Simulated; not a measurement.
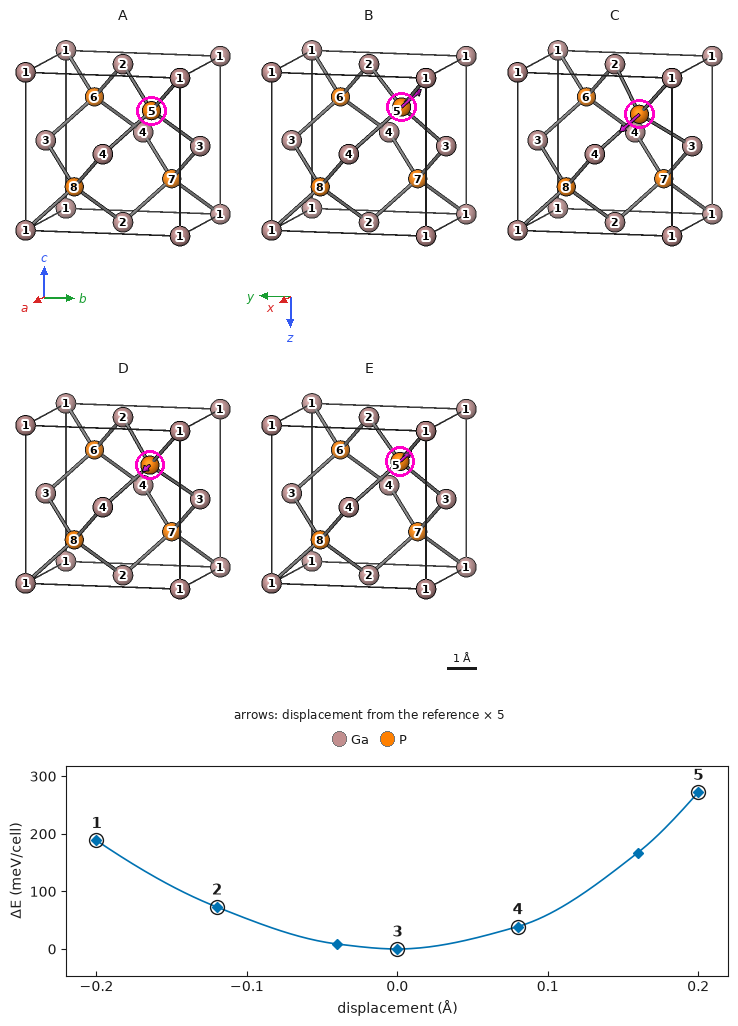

Crystalline GaP (F-43m): P5 (one in each cell of 8 atoms) is moved along Cartesian [1 1 1], all else fixed. The frames are shuffled; the numbered points of the plot belong to them. Style: ball-and-stick. Shown: the cell of the calculation, slightly off an axis. The ringed atoms are those of the scanned coordinate. Purple arrows: displacements from the reference.

Level of theory: DFT PBE, scalar-relativistic, plane waves, PAW. (plane-wave cutoff 420 eV; k-point mesh 6 × 6 × 6; occupations gaussian; smearing width 0.05 eV; no spin polarisation). Energies (free energies at the smearing named) are counted from the relaxed crystal.

Match the frames to the points.

Answer. Point 1 is frame B (the displacement −0.20 Å, 188.5 meV/cell); 2 is frame E (the displacement −0.12 Å, 73.0 meV/cell); 3 is frame A (the displacement 0.00 Å, 0.0 meV/cell); 4 is frame D (the displacement 0.08 Å, 38.9 meV/cell); 5 is frame C (the displacement 0.20 Å, 272.0 meV/cell). Of the computed points the lowest is at the displacement 0.00 Å, 0.0 meV/cell. At the ends of the scan the energy is 188.5 meV/cell (−0.20 Å) and 272.0 meV/cell (0.20 Å). A fit over the points gives a curvature at zero of about 11 eV/Å². The well is lopsided: at ±0.20 Å the energy is 1.4 times higher on the positive side. At the highest point the shortest interatomic distance is 2.18 Å, against 2.38 Å in the reference. The distortion takes the space group from F-43m to R3m.

Timing: 7 of the runs behind this (PBE single point; inputs of 8 atoms) took 17 to 31 s of wall time each (median 24 s), on one thread of Intel Xeon Platinum 8259CL (Skylake/Cascade Lake). Launch command: `dft run input.yaml --threads 1 --pin off --max-ram 2560MiB --backend cpu --events-out ev --progress --plain --runs-dir out`. The hosts were shared with other jobs. The program was a development build.
